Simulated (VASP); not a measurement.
**Molecular dynamics, with input and output: HoAu (part 1 of 10)**

- system: HoAu (16 atoms in the cell)
- method: Kohn-Sham DFT of a periodic cell, PBEsol, DFT+U, VASP PAW PBE potentials, recommended, 4f in core, spin-polarised (VASP 6.6.1)

The structure derives from an entry of the Crystallography Open Database.

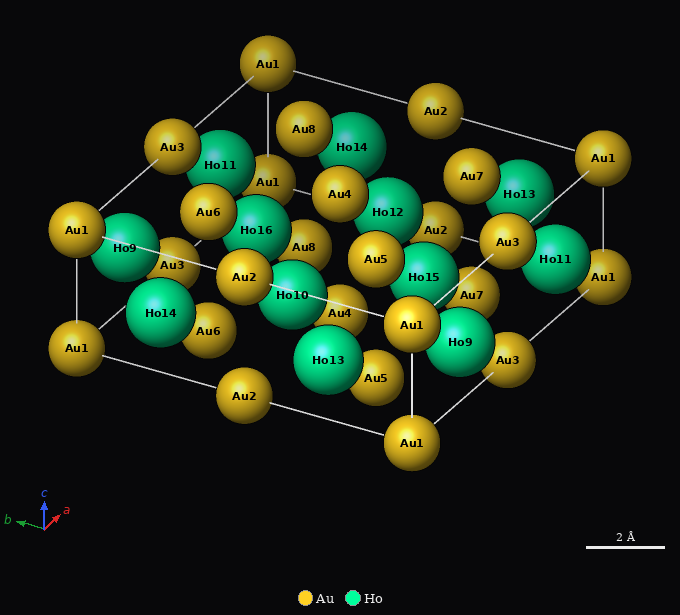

The structure as given in the input (spheres-only view of the cell of the calculation, seen at an oblique angle; atoms are numbered from 1 in the order of the input).

### INCAR
```
SYSTEM = HoAu
ALGO = Fast ; EDIFF = 1E-5
ENCUT = 420 ; GGA = PS
IBRION = 0 ; ISIF = 2
ISMEAR = -1 ; ISPIN = 2
ISYM = 0 ; LASPH = .True.
LCHARG = .False. ; LDAU = .True.
LDAUJ = 0.9 0.9 ; LDAUL = 2 3
LDAUPRINT = 1 ; LDAUTYPE = 1
LDAUU = 4.5 5 ; LMAXMIX = 6
LORBIT = 11 ; LREAL = Auto
LWAVE = .False. ; MAGMOM = 0 0 0 0 0 0 0 0 4 -2 4 -2 4 -2 4 -2
MDALGO = 2 ; NELM = 150
NELMIN = 4 ; NSW = 40
POTIM = 2 ; PREC = Normal
RANDOM_SEED = 502036 0 0 ; SIGMA = 0.02
SMASS = 1 ; TEBEG = 1000
TEEND = 1000
```

### KPOINTS
```
k-points
0
Gamma
  1 1 3
  0 0 0
```

### POSCAR
```
HoAu
1.0
    7.0820000000      7.0820000000      0.0000000000
   -7.0820000000      7.0820000000      0.0000000000
    0.0000000000      0.0000000000      3.5410000000
Au Ho
8 8
Cartesian
    0.0000000000      0.0000000000      0.0000000000
   -3.5410000000      3.5410000000      0.0000000000
    3.5410000000      3.5410000000      0.0000000000
    0.0000000000      7.0820000000      0.0000000000
    0.0000000000      3.5410000000      0.0000000000
   -3.5410000000      7.0820000000      0.0000000000
    3.5410000000      7.0820000000      0.0000000000
    0.0000000000     10.6230000000      0.0000000000
    1.7705000000      1.7705000000      1.7705000000
   -1.7705000000      5.3115000000      1.7705000000
    5.3115000000      5.3115000000      1.7705000000
    1.7705000000      8.8525000000      1.7705000000
   -1.7705000000      1.7705000000      1.7705000000
   -5.3115000000      5.3115000000      1.7705000000
    1.7705000000      5.3115000000      1.7705000000
   -1.7705000000      8.8525000000      1.7705000000
```

Hardware: 1 thread of Intel Xeon (Sapphire Rapids), 64 GiB of memory available, shared host.

Launch command:
```bash
cat potpaw_PBE.64/Au/POTCAR potpaw_PBE.64/Ho_3/POTCAR > POTCAR
mpirun -np 1 vasp_std > vasp.out
```

### OSZICAR
```
N       E                     dE             d eps       ncg     rms          rms(c)
DAV:   1     0.195673183563E+04    0.19567E+04   -0.53134E+04   928   0.134E+03
DAV:   2     0.207355551256E+03   -0.17494E+04   -0.16959E+04  1088   0.703E+02
DAV:   3    -0.302858507032E+02   -0.23764E+03   -0.21087E+03  1340   0.215E+02
DAV:   4    -0.606677485135E+02   -0.30382E+02   -0.28455E+02  1312   0.706E+01
DAV:   5    -0.630110283937E+02   -0.23433E+01   -0.22050E+01  1280   0.239E+01    0.757E+01
RMM:   6    -0.632531865117E+02   -0.24216E+00   -0.27877E+01  1113   0.183E+01    0.389E+01
RMM:   7    -0.661528589398E+02   -0.28997E+01   -0.58950E+00  1131   0.711E+00    0.187E+01
RMM:   8    -0.665904111610E+02   -0.43755E+00   -0.14171E+00  1127   0.319E+00    0.611E+00
RMM:   9    -0.667077352611E+02   -0.11732E+00   -0.56950E-01  1161   0.134E+00    0.251E+00
RMM:  10    -0.667882322842E+02   -0.80497E-01   -0.24920E-01  1168   0.857E-01    0.107E+00
RMM:  11    -0.668237313491E+02   -0.35499E-01   -0.15021E-01  1163   0.532E-01    0.661E-01
RMM:  12    -0.668322793847E+02   -0.85480E-02   -0.56096E-02  1163   0.273E-01    0.360E-01
RMM:  13    -0.668394126067E+02   -0.71332E-02   -0.42882E-02  1146   0.198E-01    0.233E-01
RMM:  14    -0.668438987531E+02   -0.44861E-02   -0.23169E-02  1121   0.172E-01    0.184E-01
RMM:  15    -0.668471508640E+02   -0.32521E-02   -0.20202E-02  1098   0.161E-01    0.124E-01
RMM:  16    -0.668483856053E+02   -0.12347E-02   -0.10281E-02  1041   0.114E-01    0.967E-02
RMM:  17    -0.668492343371E+02   -0.84873E-03   -0.72062E-03  1032   0.943E-02    0.426E-02
RMM:  18    -0.668496611611E+02   -0.42682E-03   -0.40097E-03   870   0.737E-02    0.347E-02
RMM:  19    -0.668499384783E+02   -0.27732E-03   -0.27150E-03   779   0.610E-02    0.175E-02
RMM:  20    -0.668500949670E+02   -0.15649E-03   -0.15267E-03   648   0.508E-02    0.159E-02
RMM:  21    -0.668501980179E+02   -0.10305E-03   -0.10042E-03   589   0.386E-02    0.147E-02
RMM:  22    -0.668502612749E+02   -0.63257E-04   -0.61174E-04   570   0.294E-02    0.102E-02
RMM:  23    -0.668503041687E+02   -0.42894E-04   -0.43047E-04   578   0.294E-02    0.974E-03
RMM:  24    -0.668503292438E+02   -0.25075E-04   -0.24576E-04   550   0.277E-02    0.740E-03
RMM:  25    -0.668503464839E+02   -0.17240E-04   -0.17250E-04   544   0.187E-02    0.279E-03
RMM:  26    -0.668503567146E+02   -0.10231E-04   -0.10088E-04   541   0.212E-02    0.319E-03
RMM:  27    -0.668503632791E+02   -0.65645E-05   -0.65017E-05   516   0.120E-02
      1 T=  1000. E= -.64911451E+02 F= -.66850363E+02 E0= -.66831997E+02  EK= 0.19389E+01 SP= 0.00E+00 SK= 0.00E+00 mag=      1.305
       N       E                     dE             d eps       ncg     rms          rms(c)
DAV:   1    -0.668239425113E+02    0.26414E-01   -0.30796E+00  1128   0.854E+00    0.729E-01
RMM:   2    -0.668440776479E+02   -0.20135E-01   -0.21328E-01  1136   0.212E+00    0.296E-01
RMM:   3    -0.668479922632E+02   -0.39146E-02   -0.35109E-02  1152   0.669E-01    0.193E-01
RMM:   4    -0.668482988869E+02   -0.30662E-03   -0.43694E-03  1148   0.257E-01    0.142E-01
RMM:   5    -0.668481857306E+02    0.11316E-03   -0.81641E-04  1061   0.133E-01    0.753E-02
RMM:   6    -0.668482015698E+02   -0.15839E-04   -0.40657E-04  1088   0.814E-02    0.196E-02
RMM:   7    -0.668482020314E+02   -0.46164E-06   -0.79674E-05   640   0.448E-02
      2 T=   999. E= -.64911337E+02 F= -.66848202E+02 E0= -.66830075E+02  EK= 0.19369E+01 SP= 0.28E-08 SK= 0.28E-14 mag=      1.306
       N       E                     dE             d eps       ncg     rms          rms(c)
DAV:   1    -0.668421989179E+02    0.60027E-02   -0.15293E-02  1520   0.166E+00    0.721E-02
RMM:   2    -0.668427539286E+02   -0.55501E-03   -0.57793E-03  1143   0.307E-01    0.363E-02
RMM:   3    -0.668428478297E+02   -0.93901E-04   -0.76049E-04  1057   0.758E-02    0.249E-02
RMM:   4    -0.668428591356E+02   -0.11306E-04   -0.11305E-04   646   0.479E-02    0.230E-02
RMM:   5    -0.668428626527E+02   -0.35171E-05   -0.42255E-05   557   0.291E-02
      3 T=   996. E= -.64911450E+02 F= -.66842863E+02 E0= -.66825383E+02  EK= 0.19314E+01 SP= -.61E-05 SK= 0.13E-07 mag=      1.308
       N       E                     dE             d eps       ncg     rms          rms(c)
DAV:   1    -0.668341327420E+02    0.87264E-02   -0.31666E-02  1512   0.179E+00    0.588E-02
RMM:   2    -0.668350157845E+02   -0.88304E-03   -0.88697E-03  1139   0.383E-01    0.340E-02
RMM:   3    -0.668351673625E+02   -0.15158E-03   -0.11358E-03  1070   0.954E-02    0.266E-02
RMM:   4    -0.668351854422E+02   -0.18080E-04   -0.15877E-04   733   0.489E-02    0.239E-02
RMM:   5    -0.668351879237E+02   -0.24815E-05   -0.37519E-05   555   0.283E-02
      4 T=   992. E= -.64911486E+02 F= -.66835188E+02 E0= -.66818643E+02  EK= 0.19237E+01 SP= -.35E-04 SK= 0.17E-06 mag=      1.310
       N       E                     dE             d eps       ncg     rms          rms(c)
DAV:   1    -0.668251814724E+02    0.10004E-01   -0.97320E-03  1500   0.166E+00    0.515E-02
RMM:   2    -0.668256222670E+02   -0.44079E-03   -0.44581E-03  1106   0.264E-01    0.263E-02
RMM:   3    -0.668257097138E+02   -0.87447E-04   -0.71944E-04  1011   0.665E-02    0.175E-02
RMM:   4    -0.668257224291E+02   -0.12715E-04   -0.11647E-04   651   0.423E-02    0.135E-02
RMM:   5    -0.668257265772E+02   -0.41480E-05   -0.42460E-05   554   0.243E-02
      5 T=   987. E= -.64911501E+02 F= -.66825727E+02 E0= -.66810221E+02  EK= 0.19143E+01 SP= -.11E-03 SK= 0.91E-06 mag=      1.313
       N       E                     dE             d eps       ncg     rms          rms(c)
DAV:   1    -0.668143570190E+02    0.11365E-01   -0.53227E-03  1384   0.166E+00    0.441E-02
RMM:   2    -0.668146545977E+02   -0.29758E-03   -0.29917E-03  1067   0.213E-01    0.203E-02
RMM:   3    -0.668147065475E+02   -0.51950E-04   -0.42761E-04   938   0.521E-02    0.116E-02
RMM:   4    -0.668147140122E+02   -0.74646E-05   -0.73035E-05   604   0.394E-02
      6 T=   982. E= -.64911708E+02 F= -.66814714E+02 E0= -.66800224E+02  EK= 0.19033E+01 SP= -.26E-03 SK= 0.32E-05 mag=      1.315
       N       E                     dE             d eps       ncg     rms          rms(c)
DAV:   1    -0.668014993242E+02    0.13207E-01   -0.55419E-03  1484   0.166E+00    0.272E-02
RMM:   2    -0.668018090753E+02   -0.30975E-03   -0.31032E-03  1084   0.226E-01    0.211E-02
RMM:   3    -0.668018749934E+02   -0.65918E-04   -0.57969E-04   935   0.553E-02    0.181E-02
RMM:   4    -0.668018858749E+02   -0.10882E-04   -0.10701E-04   648   0.435E-02    0.182E-02
RMM:   5    -0.668018904067E+02   -0.45318E-05   -0.45780E-05   558   0.223E-02
      7 T=   975. E= -.64911818E+02 F= -.66801890E+02 E0= -.66788345E+02  EK= 0.18906E+01 SP= -.51E-03 SK= 0.86E-05 mag=      1.318
       N       E                     dE             d eps       ncg     rms          rms(c)
DAV:   1    -0.667872869313E+02    0.14599E-01   -0.44963E-03  1448   0.165E+00    0.358E-02
RMM:   2    -0.667875792738E+02   -0.29234E-03   -0.29136E-03  1069   0.219E-01    0.311E-02
RMM:   3    -0.667876343324E+02   -0.55059E-04   -0.47907E-04   916   0.516E-02    0.261E-02
RMM:   4    -0.667876424777E+02   -0.81453E-05   -0.87569E-05   621   0.465E-02
      8 T=   968. E= -.64912106E+02 F= -.66787642E+02 E0= -.66774976E+02  EK= 0.18764E+01 SP= -.91E-03 SK= 0.20E-04 mag=      1.320
       N       E                     dE             d eps       ncg     rms          rms(c)
DAV:   1    -0.667703409790E+02    0.17293E-01   -0.48311E-03  1476   0.164E+00    0.654E-02
RMM:   2    -0.667706313337E+02   -0.29035E-03   -0.29339E-03  1064   0.217E-01    0.296E-02
RMM:   3    -0.667706886877E+02   -0.57354E-04   -0.51434E-04   921   0.525E-02    0.134E-02
RMM:   4    -0.667706981803E+02   -0.94926E-05   -0.94318E-05   630   0.481E-02
      9 T=   959. E= -.64912168E+02 F= -.66770698E+02 E0= -.66758891E+02  EK= 0.18600E+01 SP= -.15E-02 SK= 0.41E-04 mag=      1.322
       N       E                     dE             d eps       ncg     rms          rms(c)
DAV:   1    -0.667502978404E+02    0.20391E-01   -0.50906E-03  1520   0.163E+00    0.416E-02
RMM:   2    -0.667505977946E+02   -0.29995E-03   -0.29951E-03  1078   0.225E-01    0.210E-02
RMM:   3    -0.667506655127E+02   -0.67718E-04   -0.60081E-04   921   0.570E-02    0.113E-02
RMM:   4    -0.667506759389E+02   -0.10426E-04   -0.10620E-04   646   0.466E-02    0.989E-03
RMM:   5    -0.667506794053E+02   -0.34664E-05   -0.34818E-05   562   0.212E-02
     10 T=   949. E= -.64912100E+02 F= -.66750679E+02 E0= -.66739747E+02  EK= 0.18408E+01 SP= -.23E-02 SK= 0.78E-04 mag=      1.325
       N       E                     dE             d eps       ncg     rms          rms(c)
DAV:   1    -0.667277843633E+02    0.22892E-01   -0.55438E-03  1504   0.165E+00    0.224E-02
RMM:   2    -0.667280955396E+02   -0.31118E-03   -0.31122E-03  1042   0.234E-01    0.198E-02
RMM:   3    -0.667281558949E+02   -0.60355E-04   -0.51527E-04   951   0.551E-02    0.180E-02
RMM:   4    -0.667281652077E+02   -0.93128E-05   -0.86727E-05   650   0.399E-02
     11 T=   938. E= -.64912034E+02 F= -.66728165E+02 E0= -.66718163E+02  EK= 0.18194E+01 SP= -.34E-02 SK= 0.14E-03 mag=      1.327
       N       E                     dE             d eps       ncg     rms          rms(c)
DAV:   1    -0.667027490051E+02    0.25407E-01   -0.64524E-03  1512   0.163E+00    0.335E-02
RMM:   2    -0.667030951472E+02   -0.34614E-03   -0.34614E-03  1082   0.244E-01    0.316E-02
RMM:   3    -0.667031629773E+02   -0.67830E-04   -0.57715E-04   930   0.576E-02    0.281E-02
RMM:   4    -0.667031721080E+02   -0.91308E-05   -0.91199E-05   629   0.439E-02
     12 T=   926. E= -.64912069E+02 F= -.66703172E+02 E0= -.66694151E+02  EK= 0.17958E+01 SP= -.49E-02 SK= 0.24E-03 mag=      1.330
       N       E                     dE             d eps       ncg     rms          rms(c)
DAV:   1    -0.666754832984E+02    0.27680E-01   -0.83045E-03  1504   0.163E+00    0.521E-02
RMM:   2    -0.666758789778E+02   -0.39568E-03   -0.39804E-03  1088   0.260E-01    0.250E-02
RMM:   3    -0.666759595412E+02   -0.80563E-04   -0.68480E-04   966   0.613E-02    0.114E-02
RMM:   4    -0.666759717813E+02   -0.12240E-04   -0.11244E-04   653   0.377E-02    0.887E-03
RMM:   5    -0.666759759444E+02   -0.41632E-05   -0.43645E-05   550   0.243E-02
     13 T=   913. E= -.64912179E+02 F= -.66675976E+02 E0= -.66667941E+02  EK= 0.17702E+01 SP= -.68E-02 SK= 0.39E-03 mag=      1.333
       N       E                     dE             d eps       ncg     rms          rms(c)
DAV:   1    -0.666462420079E+02    0.29730E-01   -0.94676E-03  1480   0.162E+00    0.529E-02
RMM:   2    -0.666466240786E+02   -0.38207E-03   -0.38336E-03  1089   0.254E-01    0.245E-02
RMM:   3    -0.666466988030E+02   -0.74724E-04   -0.63297E-04   970   0.593E-02    0.124E-02
RMM:   4    -0.666467096909E+02   -0.10888E-04   -0.10742E-04   635   0.401E-02    0.947E-03
RMM:   5    -0.666467126507E+02   -0.29598E-05   -0.35914E-05   546   0.252E-02
     14 T=   899. E= -.64912295E+02 F= -.66646713E+02 E0= -.66639613E+02  EK= 0.17430E+01 SP= -.92E-02 SK= 0.62E-03 mag=      1.337
       N       E                     dE             d eps       ncg     rms          rms(c)
DAV:   1    -0.666148808112E+02    0.31829E-01   -0.90530E-03  1520   0.160E+00    0.271E-02
RMM:   2    -0.666152469050E+02   -0.36609E-03   -0.36677E-03  1064   0.244E-01    0.170E-02
RMM:   3    -0.666153163597E+02   -0.69455E-04   -0.58411E-04   984   0.581E-02    0.153E-02
RMM:   4    -0.666153263168E+02   -0.99571E-05   -0.93204E-05   653   0.404E-02
     15 T=   884. E= -.64912606E+02 F= -.66615326E+02 E0= -.66609066E+02  EK= 0.17140E+01 SP= -.12E-01 SK= 0.94E-03 mag=      1.341
       N       E                     dE             d eps       ncg     rms          rms(c)
DAV:   1    -0.665808779457E+02    0.34438E-01   -0.91280E-03  1508   0.158E+00    0.269E-02
RMM:   2    -0.665812406692E+02   -0.36272E-03   -0.36284E-03  1070   0.239E-01    0.284E-02
RMM:   3    -0.665813112976E+02   -0.70628E-04   -0.58483E-04   929   0.597E-02    0.270E-02
RMM:   4    -0.665813226949E+02   -0.11397E-04   -0.10875E-04   652   0.417E-02    0.290E-02
RMM:   5    -0.665813272002E+02   -0.45053E-05   -0.45478E-05   546   0.224E-02
     16 T=   868. E= -.64912651E+02 F= -.66581327E+02 E0= -.66575776E+02  EK= 0.16831E+01 SP= -.16E-01 SK= 0.14E-02 mag=      1.345
       N       E                     dE             d eps       ncg     rms          rms(c)
DAV:   1    -0.665445325415E+02    0.36790E-01   -0.64617E-03  1504   0.157E+00    0.538E-02
RMM:   2    -0.665448384134E+02   -0.30587E-03   -0.30616E-03  1054   0.229E-01    0.419E-02
RMM:   3    -0.665449030283E+02   -0.64615E-04   -0.56770E-04   946   0.560E-02    0.325E-02
RMM:   4    -0.665449124742E+02   -0.94459E-05   -0.10362E-04   619   0.449E-02    0.213E-02
RMM:   5    -0.665449160899E+02   -0.36157E-05   -0.40908E-05   536   0.268E-02
     17 T=   851. E= -.64912620E+02 F= -.66544916E+02 E0= -.66539939E+02  EK= 0.16505E+01 SP= -.20E-01 SK= 0.20E-02 mag=      1.348
       N       E                     dE             d eps       ncg     rms          rms(c)
DAV:   1    -0.665059453939E+02    0.38967E-01   -0.89586E-03  1512   0.152E+00    0.108E-01
RMM:   2    -0.665062590967E+02   -0.31370E-03   -0.32974E-03  1076   0.232E-01    0.548E-02
RMM:   3    -0.665063195880E+02   -0.60491E-04   -0.53812E-04   952   0.570E-02    0.294E-02
RMM:   4    -0.665063291485E+02   -0.95605E-05   -0.90548E-05   635   0.442E-02
     18 T=   834. E= -.64912424E+02 F= -.66506329E+02 E0= -.66501793E+02  EK= 0.16166E+01 SP= -.26E-01 SK= 0.28E-02 mag=      1.351
       N       E                     dE             d eps       ncg     rms          rms(c)
DAV:   1    -0.664658608580E+02    0.40459E-01   -0.90046E-03  1472   0.152E+00    0.282E-02
RMM:   2    -0.664661783893E+02   -0.31753E-03   -0.32100E-03  1064   0.241E-01    0.270E-02
RMM:   3    -0.664662529434E+02   -0.74554E-04   -0.65416E-04   947   0.605E-02    0.248E-02
RMM:   4    -0.664662655990E+02   -0.12656E-04   -0.12527E-04   648   0.439E-02    0.263E-02
RMM:   5    -0.664662711008E+02   -0.55017E-05   -0.54837E-05   557   0.229E-02
     19 T=   816. E= -.64912526E+02 F= -.66466271E+02 E0= -.66462049E+02  EK= 0.15816E+01 SP= -.32E-01 SK= 0.39E-02 mag=      1.354
       N       E                     dE             d eps       ncg     rms          rms(c)
DAV:   1    -0.664237962024E+02    0.42469E-01   -0.53840E-03  1432   0.152E+00    0.715E-02
RMM:   2    -0.664241347931E+02   -0.33859E-03   -0.34489E-03  1101   0.242E-01    0.554E-02
RMM:   3    -0.664241978633E+02   -0.63070E-04   -0.57595E-04   979   0.560E-02    0.402E-02
RMM:   4    -0.664242058630E+02   -0.79996E-05   -0.97652E-05   665   0.505E-02
     20 T=   797. E= -.64912520E+02 F= -.66424206E+02 E0= -.66420188E+02  EK= 0.15454E+01 SP= -.39E-01 SK= 0.53E-02 mag=      1.354
       N       E                     dE             d eps       ncg     rms          rms(c)
DAV:   1    -0.663801139003E+02    0.44084E-01   -0.66199E-03  1512   0.146E+00    0.116E-01
RMM:   2    -0.663804649988E+02   -0.35110E-03   -0.38316E-03  1070   0.245E-01    0.607E-02
RMM:   3    -0.663805343388E+02   -0.69340E-04   -0.67225E-04   996   0.612E-02    0.319E-02
RMM:   4    -0.663805450647E+02   -0.10726E-04   -0.10553E-04   662   0.461E-02    0.101E-02
RMM:   5    -0.663805490926E+02   -0.40279E-05   -0.43879E-05   548   0.345E-02
     21 T=   778. E= -.64912671E+02 F= -.66380549E+02 E0= -.66376641E+02  EK= 0.15083E+01 SP= -.48E-01 SK= 0.71E-02 mag=      1.354
       N       E                     dE             d eps       ncg     rms          rms(c)
DAV:   1    -0.663350515152E+02    0.45494E-01   -0.72918E-03  1496   0.145E+00    0.328E-02
RMM:   2    -0.663353851866E+02   -0.33367E-03   -0.33706E-03  1080   0.242E-01    0.316E-02
RMM:   3    -0.663354471795E+02   -0.61993E-04   -0.53208E-04   960   0.592E-02    0.293E-02
RMM:   4    -0.663354564472E+02   -0.92677E-05   -0.92460E-05   648   0.438E-02
     22 T=   759. E= -.64912666E+02 F= -.66335456E+02 E0= -.66331575E+02  EK= 0.14707E+01 SP= -.57E-01 SK= 0.94E-02 mag=      1.352
```

Cost: the PBEsol+U dynamics run behind this (16 atoms in its input) needed 20 min of wall time on one MPI rank of Intel Xeon Platinum 8488C (Sapphire Rapids). The machine was shared with other jobs.
